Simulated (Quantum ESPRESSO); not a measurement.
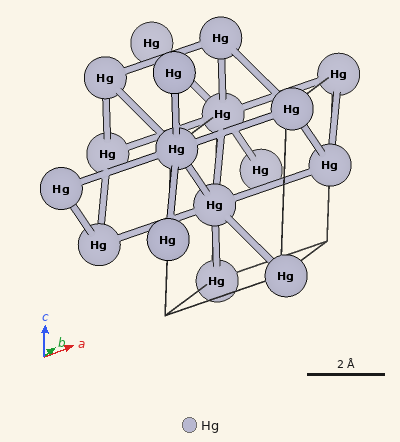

**Figure 1.** The structure as given in the input (ball-and-stick view of the reduced cell, seen slightly off an axis; bonded neighbours outside the cell are drawn too). An atom can appear more than once, as a periodic image. Near neighbours in the periodic cell (some may lie outside the picture): Hg has 6 Hg at 2.81 to 3.20 Å.

# Geometry relaxation, with input and output: Hg

System: Hg (2 atoms in the cell).
Method: Kohn-Sham DFT of a periodic cell, PBE, JTH 2.0 LDA, no spin polarisation (Quantum ESPRESSO 7.5).

The structure derives from a Materials Project entry.

Input:
```
&CONTROL
  calculation = 'relax'
  prefix = 'pwscf'
  outdir = './tmp'
  pseudo_dir = './pseudo'
  tprnfor = .true.
  disk_io = 'low'
  nstep = 40
  forc_conv_thr = 0.0004
  etot_conv_thr = 1d-05
/
&SYSTEM
  ibrav = 0
  nat = 2
  ntyp = 1
  ecutwfc = 36
  ecutrho = 216
  nbnd = 19
  input_dft = 'pbe'
  occupations = 'smearing'
  smearing = 'fd'
  degauss = 0.01469973
  nosym = .true.
/
&ELECTRONS
  conv_thr = 4d-10
  electron_maxstep = 120
  mixing_beta = 0.5
/
&IONS
  ion_dynamics = 'bfgs'
/
ATOMIC_SPECIES
Hg   200.5920 Hg.LDA_PW-JTH.UPF
CELL_PARAMETERS angstrom
  -2.8981920300    2.8873127000    1.5609024600
   2.9274040800   -2.8990868300    1.6372620300
   2.8970761100    2.8979709100   -1.5828383400
ATOMIC_POSITIONS angstrom
Hg    -0.0056952240    2.8285953990    0.6497119969
Hg     0.0124402765    0.0611028735    0.1388611856
K_POINTS automatic
7 6 5 1 1 1
```

Hardware: 1 thread of Intel Xeon (Sapphire Rapids), 16 GiB of memory available, shared host.

Run as:
```bash
OMP_NUM_THREADS=1 pw.x -in pw.in > pw.out
```

What the program printed:
```
This program is part of the open-source Quantum ESPRESSO suite
     for quantum simulation of materials; please cite
         "P. Giannozzi et al., J. Phys.:Condens. Matter 21 395502 (2009);
         "P. Giannozzi et al., J. Phys.:Condens. Matter 29 465901 (2017);
         "P. Giannozzi et al., J. Chem. Phys. 152 154105 (2020);
          URL
     in publications or presentations arising from this work. More details at

     file Hg.LDA_PW-JTH.UPF: wavefunction(s)  6S 0S 6P 0P 5D 0D renormalized

     IMPORTANT: XC functional enforced from input :
     Exchange-correlation= PBE
                           (   1   4   3   4   0   0   0)
     Any further DFT definition will be discarded
     Please, verify this is what you really want

     G-vector sticks info
     --------------------
     sticks:   dense  smooth     PW     G-vecs:    dense   smooth      PW
     Sum         811     533    183                19509    10593    2083

     Using Slab Decomposition

     bravais-lattice index     =            0
     lattice parameter (alat)  =       8.2744  a.u.
     unit-cell volume          =     363.5851 (a.u.)^3
     number of atoms/cell      =            2
     number of atomic types    =            1
     number of electrons       =        24.00
     number of Kohn-Sham states=           19
     kinetic-energy cutoff     =      36.0000  Ry
     charge density cutoff     =     216.0000  Ry
     scf convergence threshold =      4.0E-10
     mixing beta               =       0.5000
     number of iterations used =            8  plain     mixing
     energy convergence thresh.=      1.0E-05
     force convergence thresh. =      4.0E-04
     Exchange-correlation= PBE
                           (   1   4   3   4   0   0   0)
     nstep                     =           40

     celldm(1)=   8.274435  celldm(2)=   0.000000  celldm(3)=   0.000000
     celldm(4)=   0.000000  celldm(5)=   0.000000  celldm(6)=   0.000000

     crystal axes: (cart. coord. in units of alat)
               a(1) = (  -0.661893   0.659408   0.356481 )
               a(2) = (   0.668564  -0.662097   0.373920 )
               a(3) = (   0.661638   0.661842  -0.361491 )

     reciprocal axes: (cart. coord. in units 2 pi/alat)
               b(1) = ( -0.012674  0.762059  1.372032 )
               b(2) = (  0.739036  0.005308  1.362380 )
               b(3) = (  0.751948  0.756988 -0.004081 )

     PseudoPot. # 1 for Hg read from file:
     Hg.LDA_PW-JTH.UPF
     Pseudo is Projector augmented-wave + core cor, Zval = 12.0
     Generated using ATOMPAW code
     Shape of augmentation charge: SINC**2
     Using radial grid of 1128 points,  6 beta functions with:
                l(1) =   0
                l(2) =   0
                l(3) =   1
                l(4) =   1
                l(5) =   2
                l(6) =   2
     Q(r) pseudized with 0 coefficients

     atomic species   valence    mass     pseudopotential
     Hg               12.00   200.59200     Hg( 1.00)

     No symmetry found

   Cartesian axes

     site n.     atom                  positions (alat units)
         1        Hg     tau(   1) = (  -0.0013007   0.6459983   0.1483821  )
         2        Hg     tau(   2) = (   0.0028411   0.0139548   0.0317133  )

     number of k points=   105  Fermi-Dirac smearing, width (Ry)=  0.0147

     Number of k-points >= 100: set verbosity='high' to print them.

     Dense  grid:    19509 G-vectors     FFT dimensions: (  40,  40,  40)

     Smooth grid:    10593 G-vectors     FFT dimensions: (  32,  32,  32)

     Initial potential from superposition of free atoms

     starting charge      23.9999, renormalised to      24.0000
     Starting wfcs are   36 randomized atomic wfcs

     Self-consistent Calculation

     iteration #  1     ecut=    36.00 Ry     beta= 0.50
     Davidson diagonalization with overlap
     ethr =  1.00E-02,  avg # of iterations =  3.9

     Threshold (ethr) on eigenvalues was too large:
     Diagonalizing with lowered threshold

     Davidson diagonalization with overlap
     c_bands:  1 eigenvalues not converged
     ethr =  5.64E-05,  avg # of iterations =  8.0

     total energy              =   -1609.47405307 Ry
     estimated scf accuracy    <       0.01448211 Ry

     iteration #  2     ecut=    36.00 Ry     beta= 0.50
     Davidson diagonalization with overlap
     ethr =  6.03E-05,  avg # of iterations =  2.0

     total energy              =   -1609.48520656 Ry
     estimated scf accuracy    <       0.00101050 Ry

     iteration #  3     ecut=    36.00 Ry     beta= 0.50
     Davidson diagonalization with overlap
     c_bands:  1 eigenvalues not converged
     ethr =  4.21E-06,  avg # of iterations =  7.5

     total energy              =   -1609.48858508 Ry
     estimated scf accuracy    <       0.00033105 Ry

     iteration #  4     ecut=    36.00 Ry     beta= 0.50
     Davidson diagonalization with overlap
     ethr =  1.38E-06,  avg # of iterations =  3.7

     total energy              =   -1609.48968106 Ry
     estimated scf accuracy    <       0.00009495 Ry

     iteration #  5     ecut=    36.00 Ry     beta= 0.50
     Davidson diagonalization with overlap
     ethr =  3.96E-07,  avg # of iterations =  5.4

     total energy              =   -1609.48979807 Ry
     estimated scf accuracy    <       0.00001356 Ry

     iteration #  6     ecut=    36.00 Ry     beta= 0.50
     Davidson diagonalization with overlap
     ethr =  5.65E-08,  avg # of iterations =  3.6

     total energy              =   -1609.48980388 Ry
     estimated scf accuracy    <       0.00000245 Ry

     iteration #  7     ecut=    36.00 Ry     beta= 0.50
     Davidson diagonalization with overlap
     ethr =  1.02E-08,  avg # of iterations =  3.7

     total energy              =   -1609.48980581 Ry
     estimated scf accuracy    <       0.00000035 Ry

     iteration #  8     ecut=    36.00 Ry     beta= 0.50
     Davidson diagonalization with overlap
     ethr =  1.46E-09,  avg # of iterations =  5.0

     total energy              =   -1609.48980625 Ry
     estimated scf accuracy    <       0.00000006 Ry

     iteration #  9     ecut=    36.00 Ry     beta= 0.50
     Davidson diagonalization with overlap
     ethr =  2.47E-10,  avg # of iterations =  3.5

     total energy              =   -1609.48980630 Ry
     estimated scf accuracy    <          1.7E-09 Ry

     iteration # 10     ecut=    36.00 Ry     beta= 0.50
     Davidson diagonalization with overlap
     ethr =  7.15E-12,  avg # of iterations =  7.1

     End of self-consistent calculation

     Number of k-points >= 100: set verbosity='high' to print the bands.

     the Fermi energy is     9.9546 ev

!    total energy              =   -1609.48980630 Ry
     total all-electron energy =     -1609.489806 Ry
     estimated scf accuracy    <          6.5E-11 Ry
     smearing contrib. (-TS)   =      -0.00608922 Ry
     internal energy E=F+TS    =   -1609.48371708 Ry

     The total energy is F=E-TS. E is the sum of the following terms:
     one-electron contribution =     -18.02321158 Ry
     hartree contribution      =      31.65006677 Ry
     xc contribution           =     -24.48941829 Ry
     ewald contribution        =    -145.12415484 Ry
     one-center paw contrib.   =   -1453.49699914 Ry

     convergence has been achieved in  10 iterations

     Forces acting on atoms (cartesian axes, Ry/au):

     atom    1 type  1   force =     0.00256981    0.02045264    0.00147750
     atom    2 type  1   force =    -0.00256981   -0.02045264   -0.00147750

     Total force =     0.029227     Total SCF correction =     0.000022

     BFGS Geometry Optimization
     Energy error            =      8.5E-04 Ry
     Gradient error          =      2.0E-02 Ry/Bohr

     number of scf cycles    =   1
     number of bfgs steps    =   0

     energy             new  =   -1609.4898063043 Ry

     new trust radius        =       0.0206663382 bohr
     new conv_thr            =       0.0000000004 Ry

ATOMIC_POSITIONS (angstrom)
Hg              -0.0043353375        2.8394184712        0.6504938579
Hg               0.0110803900        0.0502798013        0.1380793246

     NEW-OLD atomic charge density approx. for the potential

     Self-consistent Calculation

[... 61 further cycles ...]
     iteration #  9     ecut=    36.00 Ry     beta= 0.50
     Davidson diagonalization with overlap
     ethr =  1.00E-13,  avg # of iterations =  2.0

     End of self-consistent calculation

     Number of k-points >= 100: set verbosity='high' to print the bands.

     the Fermi energy is     9.9490 ev

!    total energy              =   -1609.49226340 Ry
     total all-electron energy =     -1609.492263 Ry
     estimated scf accuracy    <          8.6E-13 Ry
     smearing contrib. (-TS)   =      -0.00603364 Ry
     internal energy E=F+TS    =   -1609.48622975 Ry

     The total energy is F=E-TS. E is the sum of the following terms:
     one-electron contribution =     -17.71825485 Ry
     hartree contribution      =      31.50550274 Ry
     xc contribution           =     -24.48640766 Ry
     ewald contribution        =    -145.29018886 Ry
     one-center paw contrib.   =   -1453.49688112 Ry

     convergence has been achieved in   9 iterations

     Forces acting on atoms (cartesian axes, Ry/au):

     atom    1 type  1   force =     0.00032841   -0.00041645    0.00038754
     atom    2 type  1   force =    -0.00032841    0.00041645   -0.00038754

     Total force =     0.000929     Total SCF correction =     0.000000
     Energy error            =      6.5E-06 Ry
     Gradient error          =      4.2E-04 Ry/Bohr

     number of scf cycles    =   9
     number of bfgs steps    =   8

     energy             old  =   -1609.4922569201 Ry
     energy             new  =   -1609.4922633970 Ry

     CASE: energy            _new < energy            _old

     new trust radius        =       0.0078724341 bohr
     new conv_thr            =            4.0E-12 Ry

ATOMIC_POSITIONS (angstrom)
Hg               0.0144628617        2.8916501362        0.6579020431
Hg              -0.0077178092       -0.0019518637        0.1306711394

     NEW-OLD atomic charge density approx. for the potential

     Self-consistent Calculation

     iteration #  1     ecut=    36.00 Ry     beta= 0.50
     Davidson diagonalization with overlap
     ethr =  1.00E-06,  avg # of iterations =  3.0

     Threshold (ethr) on eigenvalues was too large:
     Diagonalizing with lowered threshold

     Davidson diagonalization with overlap
     ethr =  8.87E-10,  avg # of iterations =  8.8

     total energy              =   -1609.49225232 Ry
     estimated scf accuracy    <       0.00000029 Ry

     iteration #  2     ecut=    36.00 Ry     beta= 0.50
     Davidson diagonalization with overlap
     ethr =  1.21E-09,  avg # of iterations =  2.0

     total energy              =   -1609.49226052 Ry
     estimated scf accuracy    <       0.00000018 Ry

     iteration #  3     ecut=    36.00 Ry     beta= 0.50
     Davidson diagonalization with overlap
     ethr =  7.56E-10,  avg # of iterations =  2.0

     total energy              =   -1609.49226609 Ry
     estimated scf accuracy    <       0.00000007 Ry

     iteration #  4     ecut=    36.00 Ry     beta= 0.50
     Davidson diagonalization with overlap
     ethr =  3.05E-10,  avg # of iterations =  2.8

     total energy              =   -1609.49226769 Ry
     estimated scf accuracy    <       0.00000003 Ry

     iteration #  5     ecut=    36.00 Ry     beta= 0.50
     Davidson diagonalization with overlap
     ethr =  1.15E-10,  avg # of iterations =  3.4

     total energy              =   -1609.49226798 Ry
     estimated scf accuracy    <          4.0E-09 Ry

     iteration #  6     ecut=    36.00 Ry     beta= 0.50
     Davidson diagonalization with overlap
     ethr =  1.65E-11,  avg # of iterations =  5.2

     total energy              =   -1609.49226799 Ry
     estimated scf accuracy    <          7.1E-11 Ry

     iteration #  7     ecut=    36.00 Ry     beta= 0.50
     Davidson diagonalization with overlap
     ethr =  2.97E-13,  avg # of iterations =  5.9

     total energy              =   -1609.49226800 Ry
     estimated scf accuracy    <          4.1E-11 Ry

     iteration #  8     ecut=    36.00 Ry     beta= 0.50
     Davidson diagonalization with overlap
     ethr =  1.72E-13,  avg # of iterations =  2.8

     total energy              =   -1609.49226800 Ry
     estimated scf accuracy    <          1.3E-11 Ry

     iteration #  9     ecut=    36.00 Ry     beta= 0.50
     Davidson diagonalization with overlap
     ethr =  1.00E-13,  avg # of iterations =  2.1

     End of self-consistent calculation

     Number of k-points >= 100: set verbosity='high' to print the bands.

     the Fermi energy is     9.9490 ev

!    total energy              =   -1609.49226800 Ry
     total all-electron energy =     -1609.492268 Ry
     estimated scf accuracy    <          6.8E-13 Ry
     smearing contrib. (-TS)   =      -0.00602855 Ry
     internal energy E=F+TS    =   -1609.48623944 Ry

     The total energy is F=E-TS. E is the sum of the following terms:
     one-electron contribution =     -17.71929897 Ry
     hartree contribution      =      31.50608075 Ry
     xc contribution           =     -24.48641524 Ry
     ewald contribution        =    -145.28970968 Ry
     one-center paw contrib.   =   -1453.49689630 Ry

     convergence has been achieved in   9 iterations

     Forces acting on atoms (cartesian axes, Ry/au):

     atom    1 type  1   force =    -0.00015387   -0.00021382    0.00039302
     atom    2 type  1   force =     0.00015387    0.00021382   -0.00039302

     Total force =     0.000669     Total SCF correction =     0.000001
     Energy error            =      4.6E-06 Ry
     Gradient error          =      3.9E-04 Ry/Bohr

     bfgs converged in  10 scf cycles and   9 bfgs steps
     (criteria: energy <  1.0E-05 Ry, force <  4.0E-04 Ry/Bohr)

     End of BFGS Geometry Optimization

     Final energy             =   -1609.4922679955 Ry

     File ./tmp/pwscf.bfgs deleted, as requested
Begin final coordinates

ATOMIC_POSITIONS (angstrom)
Hg               0.0144628617        2.8916501362        0.6579020431
Hg              -0.0077178092       -0.0019518637        0.1306711394
End final coordinates

=------------------------------------------------------------------------------=
   JOB DONE.
=------------------------------------------------------------------------------=
```

Trajectory as extended XYZ (Å, eV, eV/Å), 10 frames, from step=0 to step=9:
```
2
Lattice="-2.8982 2.8873 1.5609 2.9274 -2.8991 1.6373 2.8971 2.8980 -1.5828" Properties=species:S:1:pos:R:3:forces:R:3 step=0 energy=-21898.22439
Hg   -0.0057    2.8286    0.6497    0.0661   0.5259   0.0380
Hg    0.0124    0.0611    0.1389   -0.0661  -0.5259  -0.0380
2
Lattice="-2.8982 2.8873 1.5609 2.9274 -2.8991 1.6373 2.8971 2.8980 -1.5828" Properties=species:S:1:pos:R:3:forces:R:3 step=1 energy=-21898.23493
Hg   -0.0043    2.8394    0.6505    0.0617   0.4271   0.0285
Hg    0.0111    0.0503    0.1381   -0.0617  -0.4271  -0.0285
2
Lattice="-2.8982 2.8873 1.5609 2.9274 -2.8991 1.6373 2.8971 2.8980 -1.5828" Properties=species:S:1:pos:R:3:forces:R:3 step=2 energy=-21898.24410
Hg   -0.0026    2.8513    0.6513    0.0558   0.3246   0.0204
Hg    0.0094    0.0384    0.1373   -0.0558  -0.3246  -0.0204
2
Lattice="-2.8982 2.8873 1.5609 2.9274 -2.8991 1.6373 2.8971 2.8980 -1.5828" Properties=species:S:1:pos:R:3:forces:R:3 step=3 energy=-21898.25333
Hg    0.0003    2.8691    0.6524    0.0452   0.1772   0.0125
Hg    0.0064    0.0206    0.1361   -0.0452  -0.1772  -0.0125
2
Lattice="-2.8982 2.8873 1.5609 2.9274 -2.8991 1.6373 2.8971 2.8980 -1.5828" Properties=species:S:1:pos:R:3:forces:R:3 step=4 energy=-21898.25756
Hg    0.0046    2.8910    0.6539    0.0290   0.0006   0.0093
Hg    0.0022   -0.0013    0.1347   -0.0290  -0.0006  -0.0093
2
Lattice="-2.8982 2.8873 1.5609 2.9274 -2.8991 1.6373 2.8971 2.8980 -1.5828" Properties=species:S:1:pos:R:3:forces:R:3 step=5 energy=-21898.25760
Hg    0.0053    2.8918    0.6541    0.0264  -0.0058   0.0094
Hg    0.0014   -0.0021    0.1344   -0.0264   0.0058  -0.0094
2
Lattice="-2.8982 2.8873 1.5609 2.9274 -2.8991 1.6373 2.8971 2.8980 -1.5828" Properties=species:S:1:pos:R:3:forces:R:3 step=6 energy=-21898.25766
Hg    0.0064    2.8922    0.6545    0.0227  -0.0094   0.0096
Hg    0.0003   -0.0025    0.1341   -0.0227   0.0094  -0.0096
2
Lattice="-2.8982 2.8873 1.5609 2.9274 -2.8991 1.6373 2.8971 2.8980 -1.5828" Properties=species:S:1:pos:R:3:forces:R:3 step=7 energy=-21898.25773
Hg    0.0082    2.8925    0.6552    0.0170  -0.0112   0.0098
Hg   -0.0014   -0.0028    0.1334   -0.0170   0.0112  -0.0098
2
Lattice="-2.8982 2.8873 1.5609 2.9274 -2.8991 1.6373 2.8971 2.8980 -1.5828" Properties=species:S:1:pos:R:3:forces:R:3 step=8 energy=-21898.25782
Hg    0.0107    2.8924    0.6562    0.0084  -0.0107   0.0100
Hg   -0.0040   -0.0027    0.1324   -0.0084   0.0107  -0.0100
2
Lattice="-2.8982 2.8873 1.5609 2.9274 -2.8991 1.6373 2.8971 2.8980 -1.5828" Properties=species:S:1:pos:R:3:forces:R:3 step=9 energy=-21898.25788
Hg    0.0145    2.8916    0.6579   -0.0040  -0.0055   0.0101
Hg   -0.0077   -0.0020    0.1307    0.0040   0.0055  -0.0101
```

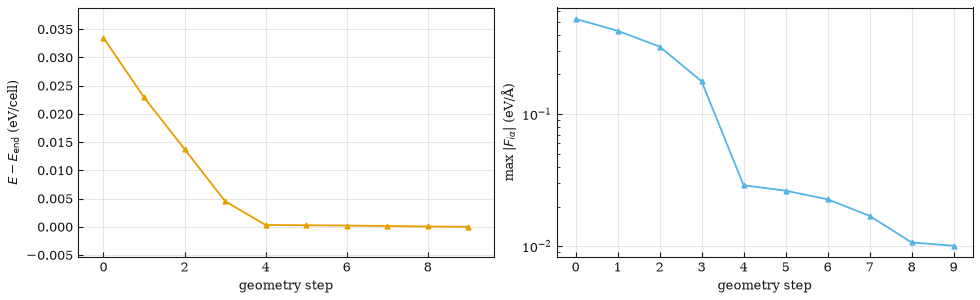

**Figure 2.** Progress of the relaxation, step by step (steps are counted from 0).

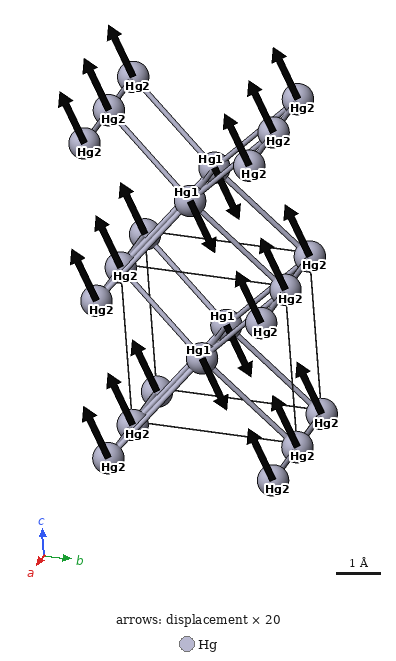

**Figure 3.** The starting structure with the displacements as black arrows, magnified 20 times (ball-and-stick view of the reduced cell, repeated 2 × 1 × 2, seen slightly off an axis). The largest moves, 0.067 Å, are those of Hg1 and Hg2. The lattice vectors keep their values. Distances before and after: Hg1–Hg2 2.814 → 2.941 Å. Among the angles that change: Hg2–Hg1–Hg2 91.1° → 94.3°, Hg2–Hg1–Hg2 96.1° → 92.9°. The space group stays P-1 (No. 2). After 9 geometry steps the energy has fallen by 33.5 meV per cell of the calculation. The largest force component goes from 0.53 to 0.01 eV/Å. (Atoms are counted from 1 in the order of the input.)

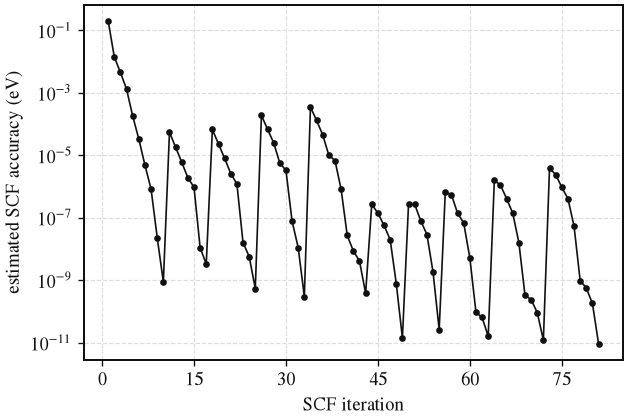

**Figure 4.** Convergence of the self-consistent field: estimated SCF accuracy against the iteration. The field takes 81 iterations in all.

Key numbers:

- outcome: converged
- space group (tolerance 0.01 Å): P-1 (2)
- electrons treated: 24
- free energy: −21898.2579 eV
- Fermi energy: 9.949 eV
- gap on the k-point mesh: none (metallic)
- final volume: 53.88 Å³
- largest force (length of the vector) at the end: 0.012 eV/Å
- final cell: a = 4.379 Å, b = 4.433 Å, c = 4.393 Å, α = 97.41°, β = 97.47°, γ = 137.44°
- wall time: 5.8 min
- peak memory: 0.13 GiB

Remarks:

Settings noted for this run: nosym set to true; kshift set to [1, 1, 1]. Further notes kept with the run: potentials made for another functional. Points of doubt noted for this run: coarse mesh; potentials made for another functional. Spin–orbit coupling is left out, which matters for Hg.
